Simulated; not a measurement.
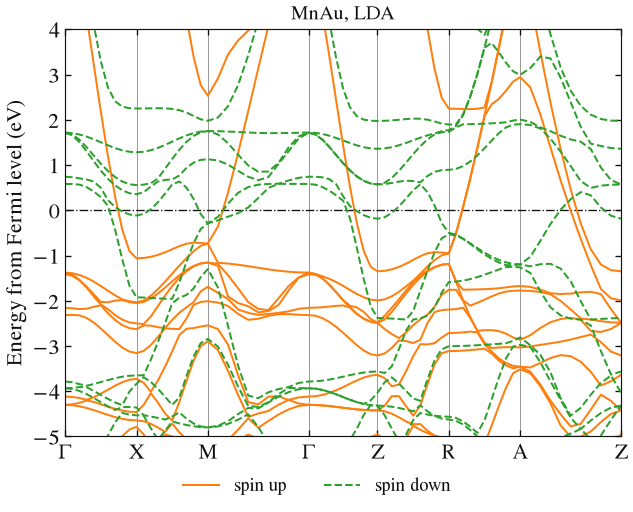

Describe the figure.

Band structure of MnAu, space group P4/mmm, 2 atoms in the cell (a = 3.189 Å, c = 3.310 Å (tetragonal axes)). Level of theory: LDA, all-electron LAPW, collinear spin, ferromagnetic start, no spin-orbit coupling, 8×8×8 k mesh, Fermi-Dirac smearing of 0.05 eV. Energies are counted from the Fermi level. The path runs straight from each named point to the next.

A metal: 2 spin-up and 2 spin-down bands cross the Fermi level along this path. Bands cross the Fermi level on every line of the path. At A the nearest levels lie 1.20 eV below and 1.90 eV above the Fermi level.

The run ends ferromagnetic, with 4.02 μB a cell. Spin-orbit coupling is left out, which matters for Au. The magnetic state is the one that this start led to; another may lie lower. The cell is at −13 GPa in this functional. The cell comes from a database of computed structures, and whether it is the stable form of this composition wasn't checked. Bands are joined in order of energy, so crossings between the computed points show as kinks or gaps.

The LDA band structure behind this (2 atoms in its input) took 2 min of wall time on 2 threads of Intel Xeon at 2.5 GHz (Skylake/Cascade Lake), with a peak memory of 0.68 GiB. The host was shared, so the time is rough. The program was a development build.
